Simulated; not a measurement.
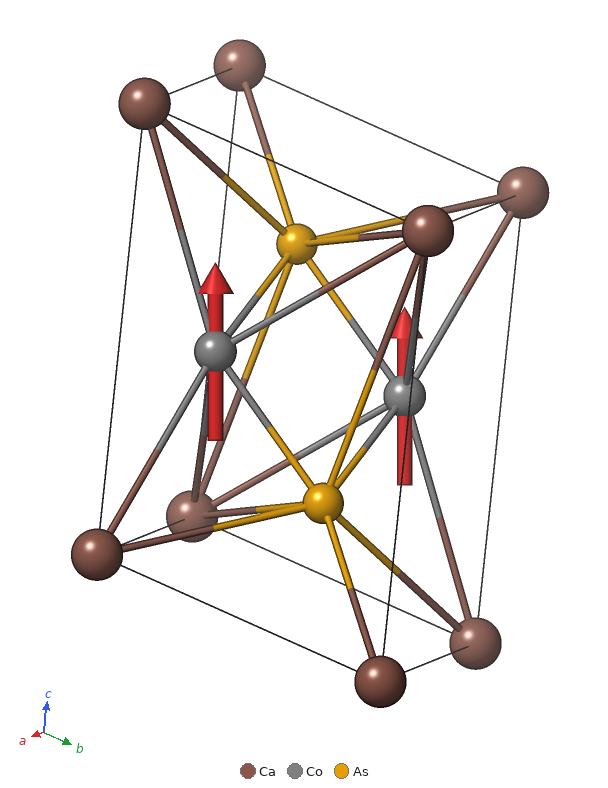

Structure drawing (ball-and-stick), viewed slightly off an axis. The lines enclose the cell (the run's own, in a reduced setting); boundary atoms appear with their images. Arrows are the site magnetic moments above 0.25 μB (those induced on non-metal atoms are left out); longer means larger, and red and blue are up and down (without spin-orbit coupling the axis itself is arbitrary).

This is the state reached for CaCo$_{2}$As$_{2}$. Calculation details: DFT PBEsol, scalar-relativistic, plane waves, PAW; a kinetic-energy cutoff of 420 eV, k-points about 0.19 Å⁻¹ apart, Gaussian smearing of 0.1 eV, collinear spins.

Question: What is the magnetic arrangement?

Answer: Ferromagnetic (within this cell). Site moments: 2 Co +0.5 μB. The net spin moment of the whole cell is 1.1 μB.

The structure was taken from a structure listed in the Materials Project. It was relaxed at fixed volume with DFT PBEsol, scalar-relativistic, plane waves, PAW.

At this level of theory the run's own cell isn't at rest (compressed, at 7 GPa), so its distances can differ from those at equilibrium, the more so the softer the solid, and its magnetic state may change on relaxation.

Time and hardware: a run of the PBEsol fixed-volume relaxation behind this (5 atoms in its input) took 3 min of wall time on 2 threads of Arm Neoverse V2, with a peak memory of 0.99 GiB. Command: `dft run input.yaml --threads 2 --pin off --max-ram 5120MiB --backend cpu --events-out ev --progress --plain --runs-dir out`. The host was shared with other jobs. The program was a development build.
